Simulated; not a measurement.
A structure file:

```yaml
crystal:
  lattice:
    - [6.67750, 0.00000, 0.00000]
    - [0.00000, 6.67750, 0.00000]
    - [0.00000, 0.00000, 6.67750]
  atoms:
    - { symbol: Ti, position: [0.50000, 0.00000, 0.50000] }
    - { symbol: Ti, position: [0.25000, 0.25000, 0.25000] }
    - { symbol: Co, position: [0.12500, 0.62500, 0.12500] }
    - { symbol: Co, position: [0.12500, 0.87500, 0.37500] }
    - { symbol: Co, position: [0.37500, 0.87500, 0.12500] }
    - { symbol: Co, position: [0.37500, 0.62500, 0.37500] }
    - { symbol: Ti, position: [0.50000, 0.50000, 0.00000] }
    - { symbol: Ti, position: [0.25000, 0.75000, 0.75000] }
    - { symbol: Co, position: [0.12500, 0.12500, 0.62500] }
    - { symbol: Co, position: [0.12500, 0.37500, 0.87500] }
    - { symbol: Co, position: [0.37500, 0.37500, 0.62500] }
    - { symbol: Co, position: [0.37500, 0.12500, 0.87500] }
    - { symbol: Ti, position: [0.00000, 0.00000, 0.00000] }
    - { symbol: Ti, position: [0.75000, 0.25000, 0.75000] }
    - { symbol: Co, position: [0.62500, 0.62500, 0.62500] }
    - { symbol: Co, position: [0.62500, 0.87500, 0.87500] }
    - { symbol: Co, position: [0.87500, 0.87500, 0.62500] }
    - { symbol: Co, position: [0.87500, 0.62500, 0.87500] }
    - { symbol: Ti, position: [0.00000, 0.50000, 0.50000] }
    - { symbol: Ti, position: [0.75000, 0.75000, 0.25000] }
    - { symbol: Co, position: [0.62500, 0.12500, 0.12500] }
    - { symbol: Co, position: [0.62500, 0.37500, 0.37500] }
    - { symbol: Co, position: [0.87500, 0.37500, 0.12500] }
    - { symbol: Co, position: [0.87500, 0.12500, 0.37500] }
```

Q: Summarise the structure in words.

A: The stoichiometry is TiCo$_{2}$. Space group Fd-3m (No. 227), lattice face-centred cubic. Its structure type: cubic Laves phase (C15, MgCu₂ type). Content of the cell: 8 Ti, 16 Co (Z = 8). Ti is linked to twelve Co and four Ti (2.77 Å to Co, 2.89 Å to Ti). Co is coordinated by six Ti and six Co (2.77 Å to Ti, 2.36 Å to Co). The bonds build a three-dimensional framework.

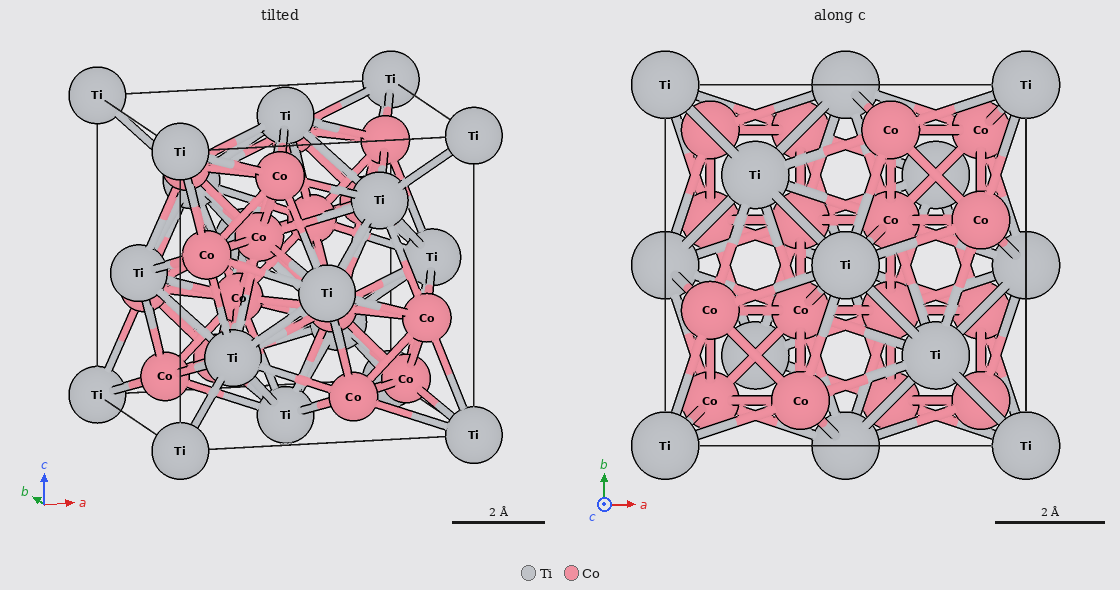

This ball-and-stick model is shown slightly off an axis and along the c axis. Atoms at the boundary of the conventional unit cell (the box) are drawn once for each face, edge or corner they touch.

The structure was taken from a structure as deposited in the Crystallography Open Database. It is drawn as it came out of a relaxation with the program, DFT r2SCAN, scalar-relativistic, plane waves, PAW.

Time and hardware: the r2SCAN cell relaxation behind this (6 atoms in its input) took 2.3 min (wall time) on one thread of Intel Xeon at 2.5 GHz (Skylake/Cascade Lake), with a peak memory of 0.67 GiB. Command: `dft run input.yaml --threads 1 --pin off --max-ram 2560MiB --backend cpu --events-out ev --progress --plain --runs-dir out`. The host was shared, so the time is rough. The program was a development build.
